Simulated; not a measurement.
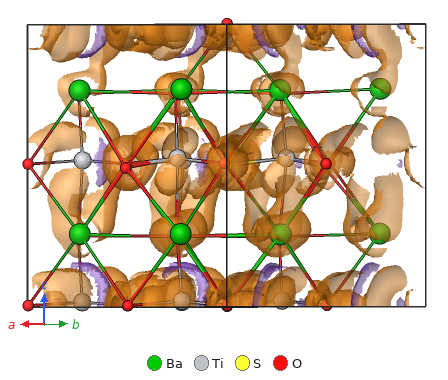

Figure. S on an oxygen site in BaTiO3 (40-site supercell, charge −1 at the neutral defect's positions). Change of density from the neutral defect, for each electron added, positive where density is gained: orange surfaces at +0.003 and purple ones at −0.003 1/Å³, in the supercell (defect at the centre) seen along [110] (the regions close to the nuclei are left out). Cores are masked to 1.0 Å (Ba), 1.0 Å (Ti), 0.7 Å (S) and 0.6 Å (O).

Host space group Amm2; k mesh 2×2×2, Gaussian smearing of 0.05 eV; spin-polarised; the charge is compensated by a uniform background, with no correction for the cell's size. Periodic copies of the defect are only 8.0 Å apart, so its states may overlap. The defect started at one place with small seeded moments; other sites and spin states weren't tried.

Theory: DFT PBE, scalar-relativistic, plane waves, PAW.

The plotted fields are those of the smooth pseudo-waves, so they aren't physical inside the PAW spheres.

Question: Does the defect hold the charge?

Answer: The map is the change of the whole density, so it holds the host's screening as well as the carrier: under 10 % of it stands above the even share that like atoms far from the site hold, and about 35 % lies on the 15 atoms within 3.1 Å of the site, out of 40.
- Shares are sums over atomic cells sized by the Bader volumes.
- Neither charge state keeps a moment in this calculation; in the one with an odd electron count both spins share partly filled bands, which isn't shown to be the ground state.
- The charged cell has no gap at its Fermi level and the moment changes by less than the charge: the charge is exchanged largely with partly filled bands or levels, so in this small cell it isn't a clean charge state of the defect, whatever the isolated defect does.

Run times: 5.6 min (charged defect), 17 s (perfect supercell) and 4.7 min (neutral defect), on 4 threads of Arm Neoverse N1, with other jobs on the host.
